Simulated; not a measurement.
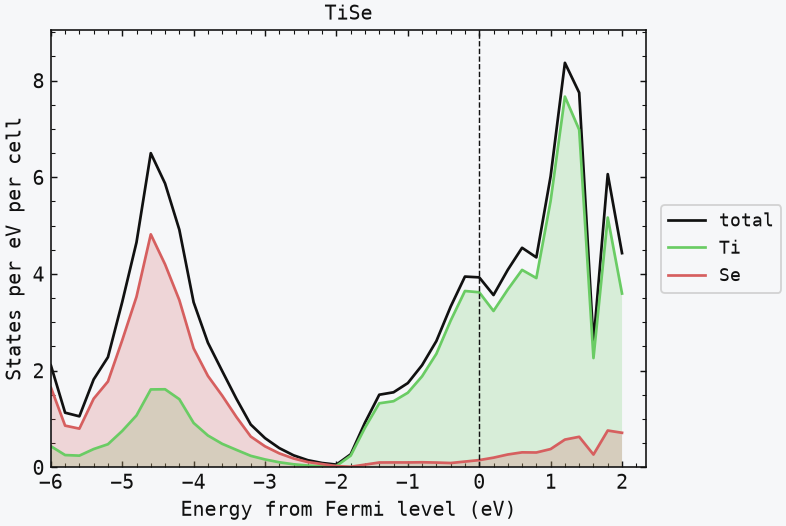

Density of states of TiSe, space group P6_3/mmc (No. 194), 4 atoms in the cell. Method: DFT, PBE, all-electron LAPW, scalar-relativistic, no spin polarisation, 11×11×6 k mesh. Energies are counted from the Fermi level. The partial curves are projected on atomic shells.

It is a metal. The density of states at the Fermi level is about 3.8 per eV and cell (mean within 0.25 eV), or 0.95 per atom. By projected weight, the states within 0.3 eV of the Fermi level are Ti almost alone. The tallest peak in the window is at 1.2 eV; by projected weight it is Ti almost alone.

Cost: the run behind this (4 atoms in its input) took 86 s (wall time) on one thread of Arm Neoverse V2, with a peak memory of 0.69 GiB. The host was shared, and the program was a development build.
